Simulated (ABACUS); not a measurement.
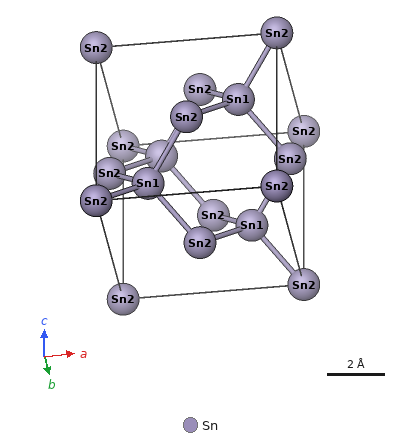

**Figure 1.** The input geometry (ball-and-stick view of the cell 4 times as large as that of the calculation, set on its symmetry axes, seen at an oblique angle; atoms are numbered from 1 in the order of the input).

**Sn: geometry relaxation (part 1 of 2)**

The run: geometry relaxation of Sn (Fd-3m, 2 atoms in the cell). Method and program: Kohn-Sham DFT of a periodic cell, PBEsol, SSSP 1.3 efficiency PBE, no spin polarisation (ABACUS 3.10.1).

The structure derives from an entry of the Crystallography Open Database.

### Log
```
ABACUS v3.10.1

               Atomic-orbital Based Ab-initio Computation at UStc

 ------------------------------------------------------------------------------------

 READING GENERAL INFORMATION
                           global_out_dir = OUT.Sn/
                           global_in_card = INPUT
                               pseudo_dir = ./
                              orbital_dir =
                                    DSIZE = 4
                                    GSIZE = 1

 READING UNITCELL INFORMATION
                                    ntype = 1
                  lattice constant (Bohr) = 1.88973
              lattice constant (Angstrom) = 1

 READING ATOM TYPE 1
                               atom label = Sn
                      L=0, number of zeta = 1
                      L=1, number of zeta = 1
                      L=2, number of zeta = 1
             number of atom for this type = 2

                        TOTAL ATOM NUMBER = 2
DIRECT COORDINATES
    atom                   x                   y                   z     mag                  vx                  vy                  vz
taud_Sn1            0.2500000000        0.2500000000        0.2500000000  0.0000        0.0000000000        0.0000000000        0.0000000000
taud_Sn2            0.0000000000        0.0000000000        0.0000000000  0.0000        0.0000000000        0.0000000000        0.0000000000

                          Volume (Bohr^3) = 471.24
                             Volume (A^3) = 69.8304

 Lattice vectors: (Cartesian coordinate: in unit of a_0)
                   +0            +3.26842            +3.26842
             +3.26842                  +0            +3.26842
             +3.26842            +3.26842                  -0
 Reciprocal vectors: (Cartesian coordinate: in unit of 2 pi/a_0)
            -0.152979           +0.152979           +0.152979
            +0.152979           -0.152979           +0.152979
            +0.152979           +0.152979           -0.152979
 The esolver type has been set to : ksdft_pw

                PAO radial cut off (Bohr) = 10

 Read in pseudopotential file is Sn_pbe_v1.uspp.F.UPF
                     pseudopotential type = US
          exchange-correlation functional = PBE
                 nonlocal core correction = 1
                        valence electrons = 14
                                     lmax = 2
                           number of zeta = 3
                     number of projectors = 6
                           L of projector = 0
                           L of projector = 0
                           L of projector = 1
                           L of projector = 1
                           L of projector = 2
                           L of projector = 2
 XC functional updated to : pbesol
          exchange-correlation functional = PBESOL
     initial pseudo atomic orbital number = 18

 SETUP THE ELECTRONS NUMBER
            electron number of element Sn = 14
      total electron number of element Sn = 28
            AUTOSET number of electrons:  = 28
                           occupied bands = 14
                                   NBANDS = 18
                                   NLOCAL = 18

%%%%%%%%%%%%%%%%%%%%%%%%%%%%%%%%%%%%%%%%%%%%%%%%%%%%%%%%%%%%%%%%%%%%%%%%%%%%%%%%%%%%%%%%%%%%%%%%%%%%%%%%%%
 Warning: the number of valence electrons in pseudopotential > 4 for Sn: [Kr] 4d10 5s2 5p2
 Pseudopotentials with additional electrons can yield (more) accurate outcomes, but may be less efficient.
 If you're confident that your chosen pseudopotential is appropriate, you can safely ignore this warning.
%%%%%%%%%%%%%%%%%%%%%%%%%%%%%%%%%%%%%%%%%%%%%%%%%%%%%%%%%%%%%%%%%%%%%%%%%%%%%%%%%%%%%%%%%%%%%%%%%%%%%%%%%%

 SETUP THE PLANE WAVE BASIS
 energy cutoff for charge/potential (unit:Ry) = 220
            fft grid for charge/potential = [ 45, 45, 45 ]
                        fft grid division = [ 1, 1, 1 ]
        big fft grid for charge/potential = [ 60, 60, 60 ]
                                     nbxx = 216000
                                     nrxx = 91125

 SETUP PLANE WAVES FOR CHARGE/POTENTIAL
                    number of plane waves = 25893
                         number of sticks = 1159

 PARALLEL PW FOR CHARGE/POTENTIAL
     PROC   COLUMNS(POT)             PW
        1           1159          25893
 --------------- sum -------------------
        1           1159          25893
                            number of |g| = 286
                                  max |g| = 19.8454
                                  min |g| = 0

 energy cutoff for dense charge/potential (unit:Ry) = 440
      fft grid for dense charge/potential = [ 60, 60, 60 ]
                                     nrxx = 216000

 SETUP PLANE WAVES FOR dense CHARGE/POTENTIAL
                    number of plane waves = 73601
                         number of sticks = 2335

 PARALLEL PW FOR dense CHARGE/POTENTIAL
     PROC   COLUMNS(POT)             PW
        1           2335          73601
 --------------- sum -------------------
        1           2335          73601
                            number of |g| = 570
                                  max |g| = 39.7843
                                  min |g| = 0

----------- Double Check Mixing Parameters Begin ------------
mixing_type: broyden
mixing_beta: 0.7
mixing_gg0: 1
mixing_gg0_min: 0.1
mixing_ndim: 8
----------- Double Check Mixing Parameters End ------------

 LATTICE VECTORS: (CARTESIAN COORDINATE: IN UNIT OF A0)
                   +0            +3.26842            +3.26842
             +3.26842                  +0            +3.26842
             +3.26842            +3.26842                  -0
                       right hand lattice = 1
                                   NORM_A = 4.62225
                                   NORM_B = 4.62225
                                   NORM_C = 4.62225
                           ALPHA (DEGREE) = 60
                           BETA  (DEGREE) = 60
                           GAMMA (DEGREE) = 60

 The lattice vectors have been changed (STRU_SIMPLE.cif)

(for optimal symmetric configuration:)
                             BRAVAIS TYPE = 3
                     BRAVAIS LATTICE NAME = 03. Cubic F (face-centered)
                                    ibrav = 3
                                    IBRAV = 3
                                  BRAVAIS = FACE CENTERED CUBIC
                       LATTICE CONSTANT A = 6.53685
Original cell was already a primitive cell.
                        ROTATION MATRICES = 48
              PURE POINT GROUP OPERATIONS = 24
                   SPACE GROUP OPERATIONS = 48
                                       C2 = 3
                                       C3 = 8
                                       C4 = 0
                                       C6 = 0
                                       S1 = 6
                                       S3 = 0
                                       S4 = 6
                                       S6 = 0
                              POINT GROUP = T_d
               POINT GROUP IN SPACE GROUP = O_h

 SETUP K-POINTS
                                    nspin = 1
                   Input type of k points = Monkhorst-Pack(Gamma)
                                   nkstot = 216
                       right hand lattice = 1
(for reciprocal lattice: )
                             BRAVAIS TYPE = 2
                     BRAVAIS LATTICE NAME = 02. Cubic I (body-centered)
                                    ibrav = 2
                       right hand lattice = 1
(for k-lattice: )
                             BRAVAIS TYPE = 2
                     BRAVAIS LATTICE NAME = 02. Cubic I (body-centered)
                                    ibrav = 2
                       right hand lattice = 1
                        ROTATION MATRICES = 48
                               nkstot_ibz = 16
K-POINTS REDUCTION ACCORDING TO SYMMETRY
     IBZ    DIRECT_X    DIRECT_Y    DIRECT_Z  WEIGHT  ibz2bz
       1  0.00000000  0.00000000  0.00000000  0.0046       0
       2  0.16666667  0.16666667  0.16666667  0.0370       1
       3  0.33333333  0.33333333  0.33333333  0.0370       2
       4  0.50000000  0.50000000  0.50000000  0.0185       3
       5  0.16666667  0.16666667  0.00000000  0.0278       7
       6  0.33333333  0.33333333  0.16666667  0.1111       8
       7  0.50000000  0.50000000  0.33333333  0.1111       9
       8  0.50000000  0.33333333  0.33333333  0.1111      10
       9  0.33333333  0.16666667  0.16666667  0.0556      11
      10  0.33333333  0.33333333  0.00000000  0.0278      14
      11  0.50000000  0.50000000  0.16666667  0.1111      15
      12 -0.33333333  0.33333333  0.33333333  0.0556      16
      13  0.50000000  0.50000000  0.00000000  0.0139      21
      14  0.50000000  0.33333333  0.16666667  0.1111      51
      15  0.50000000  0.33333333 -0.33333333  0.1111      52
      16  0.50000000  0.33333333 -0.16666667  0.0556      58

                               nkstot now = 16
[... K-POINTS DIRECT COORDINATES: 16 rows ...]

           k-point number in this process = 4
       minimum distributed K point number = 4
[... stars of the k points ...]

[... K-POINTS CARTESIAN COORDINATES: 4 rows ...]

[... K-POINTS DIRECT COORDINATES: 4 rows ...]

 SETUP PLANE WAVES FOR WAVE FUNCTIONS
     energy cutoff for wavefunc (unit:Ry) = 55
              fft grid for wave functions = [ 45, 45, 45 ]
                    number of plane waves = 3839
                         number of sticks = 313

 PARALLEL PW FOR WAVE FUNCTIONS
     PROC   COLUMNS(POT)             PW
        1            313           3839
 --------------- sum -------------------
        1            313           3839

 SETUP NONLOCAL PSEUDOPOTENTIALS IN PLANE WAVE BASIS
 Sn non-local projectors:
 projector 1 L=0
 projector 2 L=0
 projector 3 L=1
 projector 4 L=1
 projector 5 L=2
 projector 6 L=2
      TOTAL NUMBER OF NONLOCAL PROJECTORS = 36

 Init Non-Local PseudoPotential table :
 Init Non-Local-Pseudopotential done.

                                     npwx = 3287

 Make real space PAO into reciprocal space.
       max mesh points in Pseudopotential = 769
     dq(describe PAO in reciprocal space) = 0.01
                                    max q = 894

 number of pseudo atomic orbitals for Sn is 3
WARNING: norm of atomic wavefunction # 3 of atomic type Sn is 0.999978, renormalized

 -------------------------------------------
 SELF-CONSISTENT
 -------------------------------------------
                                 init_chg = atomic

 PW ALGORITHM --------------- ION=   1  ELEC=   1--------------------------------

 Density error is 2.50860880701
                          Error Threshold = 0.01
----------------------------------------------------------
     Energy           Rydberg                 eV
----------------------------------------------------------
 E_KohnSham     -324.8306582106      -4419.5478367541
 E_Harris       -350.9930268052      -4775.5051228171
 E_Fermi        0.6643732252         9.0392614607
----------------------------------------------------------

 PW ALGORITHM --------------- ION=   1  ELEC=   2--------------------------------

 Density error is 0.143366938938
                          Error Threshold = 0.00895931716789
----------------------------------------------------------
     Energy           Rydberg                 eV
----------------------------------------------------------
 E_KohnSham     -325.6377041897      -4430.5282606189
 E_Harris       -321.5556783686      -4374.9894500686
 E_Fermi        0.5267314380         7.1665488720
----------------------------------------------------------

 PW ALGORITHM --------------- ION=   1  ELEC=   3--------------------------------

 Density error is 0.00290429942702
                          Error Threshold = 0.000512024781923
----------------------------------------------------------
     Energy           Rydberg                 eV
----------------------------------------------------------
 E_KohnSham     -325.6633473934      -4430.8771543041
 E_Harris       -325.7012079629      -4431.3922737791
 E_Fermi        0.5432766934         7.3916586214
----------------------------------------------------------

 PW ALGORITHM --------------- ION=   1  ELEC=   4--------------------------------

 Density error is 0.000147209090766
                          Error Threshold = 1.03724979536e-05
----------------------------------------------------------
     Energy           Rydberg                 eV
----------------------------------------------------------
 E_KohnSham     -325.6635982092      -4430.8805668275
 E_Harris       -325.8378569413      -4433.2514785109
 E_Fermi        0.5406502632         7.3559242041
----------------------------------------------------------

 PW ALGORITHM --------------- ION=   1  ELEC=   5--------------------------------

 Density error is 3.46514613215e-06
                          Error Threshold = 5.25746752737e-07
----------------------------------------------------------
     Energy           Rydberg                 eV
----------------------------------------------------------
 E_KohnSham     -325.6636429284      -4430.8811752636
 E_Harris       -325.6472577171      -4430.6582430266
 E_Fermi        0.5394147458         7.3391141278
----------------------------------------------------------

 PW ALGORITHM --------------- ION=   1  ELEC=   6--------------------------------

 Density error is 2.02949077239e-07
                          Error Threshold = 1.23755219005e-08
----------------------------------------------------------
     Energy           Rydberg                 eV
----------------------------------------------------------
 E_KohnSham     -325.6636440508      -4430.8811905352
 E_Harris       -325.6700123416      -4430.9678355767
 E_Fermi        0.5393822979         7.3386726520
----------------------------------------------------------

 PW ALGORITHM --------------- ION=   1  ELEC=   7--------------------------------

 Density error is 1.88300021843e-09
                          Error Threshold = 7.24818132996e-10
----------------------------------------------------------
     Energy           Rydberg                 eV
----------------------------------------------------------
 E_KohnSham     -325.6636441051      -4430.8811912741
 E_KS(sigma->0) -325.6635597294      -4430.8800432830
 E_Harris       -325.6632109224      -4430.8752975210
 E_band         -18.7958267603       -255.7303425608
 E_one_elec     -155.4356298315      -2114.8102379275
 E_Hartree      95.0012422569        1292.5582117716
 E_xc           -94.2867910136       -1282.8376039202
 E_Ewald        -170.9422967653      -2325.7892652157
 E_entropy(-TS) -0.0001687515        -0.0022959824
 E_descf        0.0000000000         0.0000000000
 E_exx          0.0000000000         0.0000000000
 E_Fermi        0.5393012944         7.3375705432
----------------------------------------------------------

 charge density convergence is achieved
 final etot is -4430.8811913 eV
 EFERMI = 7.3375705432 eV

 STATE ENERGY(eV) AND OCCUPATIONS    NSPIN == 1
 1/4 kpoint (Cartesian) = 0.0000 0.0000 0.0000 (3287 pws)
       1       -14.1019     0.00925926
       2       -14.1019     0.00925926
       3       -14.1019     0.00925926
       4       -14.0448     0.00925926
       5       -14.0448     0.00925926
       6       -13.7496     0.00925926
       7       -13.7496     0.00925926
       8       -13.7496     0.00925926
       9       -13.7428     0.00925926
      10       -13.7428     0.00925926
      11       -3.04330     0.00925926
      12        6.59984     0.00925926
      13        7.53755    0.000166599
      14        7.53755    0.000166599
      15        7.53755    0.000166599
      16        9.59781    2.15977e-22
      17        9.59781    2.15977e-22
      18        9.59781    2.15977e-22

 2/4 kpoint (Cartesian) = 0.025496 0.025496 0.025496 (3260 pws)
       1       -14.1172      0.0740741
       2       -14.1172      0.0740741
       3       -14.0957      0.0740741
       4       -14.0224      0.0740741
       5       -14.0224      0.0740741
       6       -13.7793      0.0740741
       7       -13.7793      0.0740741
       8       -13.7573      0.0740741
       9       -13.7174      0.0740741
      10       -13.7174      0.0740741
      11       -2.78214      0.0740741
      12        4.59547      0.0740741
      13        7.10618      0.0733569
      14        7.10618      0.0733569
      15        7.91219    7.56116e-07
      16        10.1503    2.74648e-26
      17        10.1503    2.74648e-26
      18        10.7082    3.91783e-31

 3/4 kpoint (Cartesian) = 0.050993 0.050993 0.050993 (3257 pws)
       1       -14.1322      0.0740741
       2       -14.1322      0.0740741
       3       -14.0827      0.0740741
       4       -13.9955      0.0740741
       5       -13.9955      0.0740741
       6       -13.8020      0.0740741
       7       -13.8020      0.0740741
       8       -13.7735      0.0740741
       9       -13.7011      0.0740741
      10       -13.7011      0.0740741
      11       -2.06590      0.0740741
      12        2.34905      0.0740741
      13        6.56477      0.0740741
      14        6.56477      0.0740741
      15        7.51599     0.00203149
      16        10.6325    1.77761e-30
      17        10.6325    1.77761e-30
      18        12.9654    9.70389e-51

 4/4 kpoint (Cartesian) = 0.076489 0.076489 0.076489 (3214 pws)
       1       -14.1364      0.0370370
       2       -14.1364      0.0370370
       3       -14.0758      0.0370370
       4       -13.9870      0.0370370
       5       -13.9870      0.0370370
       6       -13.8081      0.0370370
       7       -13.8081      0.0370370
       8       -13.7820      0.0370370
       9       -13.6965      0.0370370
      10       -13.6965      0.0370370
      11       -1.45862      0.0370370
      12        1.20289      0.0370370
      13        6.36228      0.0370370
      14        6.36228      0.0370370
      15        7.34325      0.0174670
      16        10.6530    5.90171e-31
      17        10.6530    5.90171e-31
      18        13.0087    2.04235e-51

------------------------------------------------------------------------------------------
 TOTAL-FORCE (eV/Angstrom)
------------------------------------------------------------------------------------------
                       Sn1         0.0000000000         0.0000000000         0.0000000000
                       Sn2         0.0000000000         0.0000000000         0.0000000000
------------------------------------------------------------------------------------------

----------------------------------------------------------------
 TOTAL-STRESS (KBAR)
----------------------------------------------------------------
         0.4488779347         0.0000000000        -0.0000000000
         0.0000000000         0.4488779347        -0.0000000000
         0.0000000000        -0.0000000000         0.4488779347
----------------------------------------------------------------
 TOTAL-PRESSURE: 0.448878 KBAR

 --------------------------------------------
 !FINAL_ETOT_IS -4430.8811912741448396 eV
 --------------------------------------------
```

### File opt.log
```
      Step          Energy          fmax
BFGS:    0    -4430.869028        0.321339
BFGS:    1    -4430.873417        0.252991
BFGS:    2    -4430.881191        0.009782
```

### Standard output
```
ABACUS v3.10.1

               Atomic-orbital Based Ab-initio Computation at UStc

 dft_functional readin is: pbesol
 dft_functional in pseudopot file is: PBE
 Please make sure this is what you need

%%%%%%%%%%%%%%%%%%%%%%%%%%%%%%%%%%%%%%%%%%%%%%%%%%%%%%%%%%%%%%%%%%%%%%%%%%%%%%%%%%%%%%%%%%%%%%%%%%%%%%%%%
 Warning: the number of valence electrons in pseudopotential > 4 for Sn: [Kr] 4d10 5s2 5p2
 Pseudopotentials with additional electrons can yield (more) accurate outcomes, but may be less efficient.
 If you're confident that your chosen pseudopotential is appropriate, you can safely ignore this warning.
%%%%%%%%%%%%%%%%%%%%%%%%%%%%%%%%%%%%%%%%%%%%%%%%%%%%%%%%%%%%%%%%%%%%%%%%%%%%%%%%%%%%%%%%%%%%%%%%%%%%%%%%%

 UNIFORM GRID DIM        : 45 * 45 * 45
 UNIFORM GRID DIM(BIG)   : 60 * 60 * 60
 UNIFORM GRID DIM(DENSE) : 60 * 60 * 60
 ---------------------------------------------------------
 Self-consistent calculations for electrons
 ---------------------------------------------------------
 SPIN    KPOINTS         PROCESSORS  THREADS
 1       16              4           4
 ---------------------------------------------------------
 Use plane wave basis
 ---------------------------------------------------------
 ELEMENT NATOM       XC
 Sn      2
 ---------------------------------------------------------
 Initial plane wave basis and FFT box
 ---------------------------------------------------------
 -------------------------------------------
 SELF-CONSISTENT :
```
